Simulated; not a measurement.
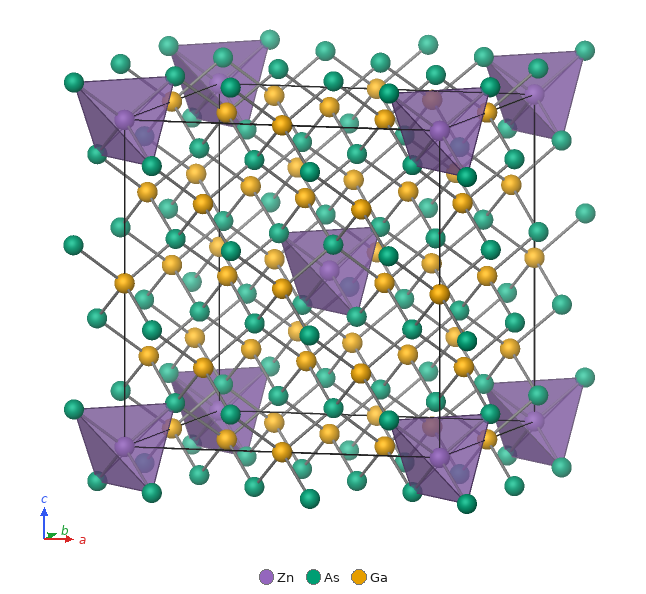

The image is a polyhedral drawing of a crystal, viewed slightly off an axis. The lines enclose the drawn cell (a repeat of the simulation cell); boundary atoms appear with their images. Some neighbours outside the box are added.

Counted as bonded: As–Ga up to 3.06 Å, As–Zn up to 3.02 Å (cut-off distances).

The composition is ZnGa$_{15}$As$_{16}$.

Question: What is the coordination of Ga?

Answer: Four As in a tetrahedral arrangement.

Question: Describe the environment of the Zn atoms.

Answer: Four As in a tetrahedral arrangement.

Question: What kind of network do the bonds form?

Answer: The bonds build a three-dimensional framework.

Question: Which coordination polyhedra are shown, and how do they join?

Answer: The polyhedra are ZnAs4 tetrahedra; they share no atoms with one another.

The structure comes from a structure listed in the Materials Project, repeated into a supercell with a point defect put in. The atoms were relaxed in a fixed cell with DFT LDA, scalar-relativistic, plane waves, PAW.

Run time: the LDA relaxation behind this (32 atoms in its input) took 19 min (wall time) on 4 threads of Intel Xeon at 2.7 GHz, with a peak memory of 5.8 GiB. The host was shared, so the time is rough. The program was a development build.
